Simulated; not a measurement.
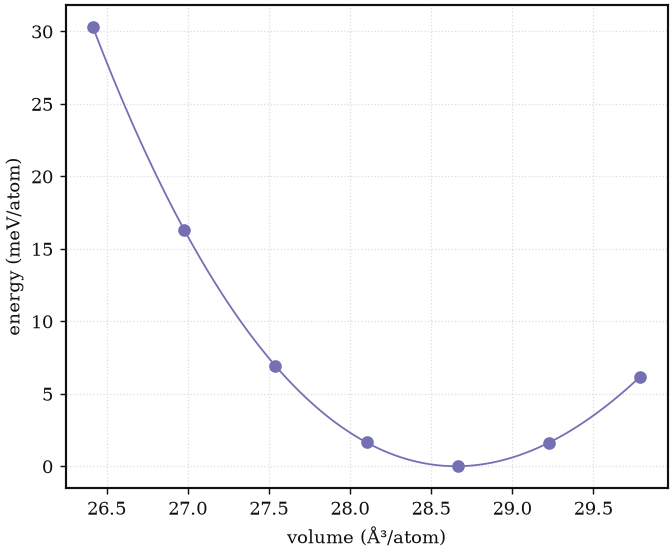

The plot gives the computed energy against volume for CdSe, space group P6_3mc (No. 186).

Structure:
```yaml
crystal:
  lattice:
    - [4.30000, 0.00000, 0.00000]
    - [-2.15000, 3.72391, 0.00000]
    - [0.00000, 0.00000, 7.02000]
  atoms:
    - { symbol: Cd, position: [0.66667, 0.33333, 0.50000] }
    - { symbol: Cd, position: [0.33333, 0.66667, 0.00000] }
    - { symbol: Se, position: [0.66667, 0.33333, 0.88500] }
    - { symbol: Se, position: [0.33333, 0.66667, 0.38500] }
```

Calculation: plane-wave DFT, no spin polarisation; energies at scaled volumes of the given cell, shape and fractions fixed, counted from the fit's minimum, third-order Birch-Murnaghan fit. Level: RPBE with D4.

- k mesh: 7×7×4
- occupations: Fermi–Dirac
- smearing width: 0.05 eV
- potentials: built-in PAW
- wave cutoff: 420 eV
- density cutoff: 1680 eV

From this curve and the settings, what does the calculation give for the pressure at the same points?

The pressure falls from 4.69 GPa at volume 26.42 Å³/atom to −1.68 GPa at 29.79 Å³/atom, and changes sign near 28.65 Å³/atom.

| volume (Å³/atom) | pressure (GPa) |
| --- | --- |
| 26.42 | 4.69 |
| 26.98 | 3.31 |
| 27.54 | 2.07 |
| 28.10 | 0.97 |
| 28.66 | −0.02 |
| 29.23 | −0.90 |
| 29.79 | −1.68 |

Caveats: the functional was run on potentials made for another functional; the atomic fractions, and in a volume scan the shape, are frozen while scaling, which makes layered, chain and framework solids too stiff.

The RPBE+D4 equation of state behind this (4 atoms in its input) needed 43 s of wall time on 2 threads of Arm Neoverse V1. The host was shared, so the time is rough. The program was a development build.
